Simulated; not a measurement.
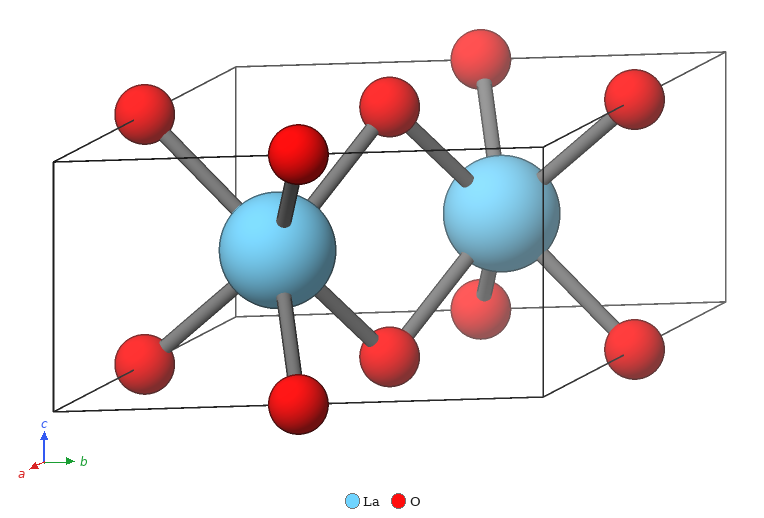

View slightly off an axis, drawn as a ball-and-stick model. The simulation cell is outlined; an atom on or near a face, edge or corner is repeated at each equivalent position.

```yaml
crystal:
  lattice:
    - [6.37173, 0.00000, 0.00000]
    - [-3.18586, 5.51808, 0.00000]
    - [0.00000, 0.00000, 3.28674]
  atoms:
    - { symbol: La, position: [0.33333, 0.66667, 0.50000] }
    - { symbol: La, position: [0.66667, 0.33333, 0.50000] }
    - { symbol: O, position: [0.49998, 0.49998, 0.00000] }
    - { symbol: O, position: [0.00000, 0.50002, 0.00000] }
    - { symbol: O, position: [0.50002, 0.00000, 0.00000] }
```

All computed values are from the program, DFT PBE, scalar-relativistic, plane waves, PAW. Settings: a cutoff energy of 420 eV, k-points on a 6×6×8 grid, Gaussian smearing of 0.02 eV, no spin polarisation.

**What are the atomic charges by Bader's partition?**

La +2.01 e; O -1.34 e.

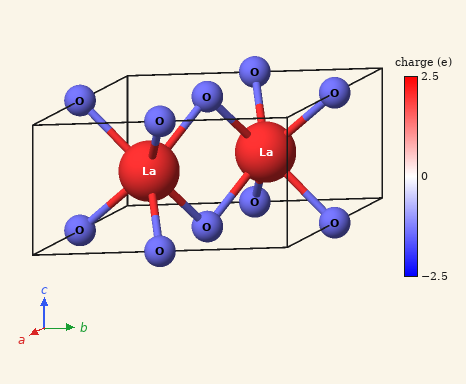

The atoms coloured by those charges.

The model was built from a structure listed in the Materials Project. Earlier steps of the study may have refined or changed the cell and positions. A calculation with the program used it as input.

Run time: the PBE single point behind this (5 atoms in its input) took 92 s (wall time) on one thread of Intel Xeon Platinum 8488C (Sapphire Rapids), with a peak memory of 0.59 GiB. Command: `dft run input.yaml --threads 1 --pin off --max-ram 2560MiB --backend cpu --events-out ev --progress --plain --runs-dir out`. The host was shared with other jobs. The program was a development build.
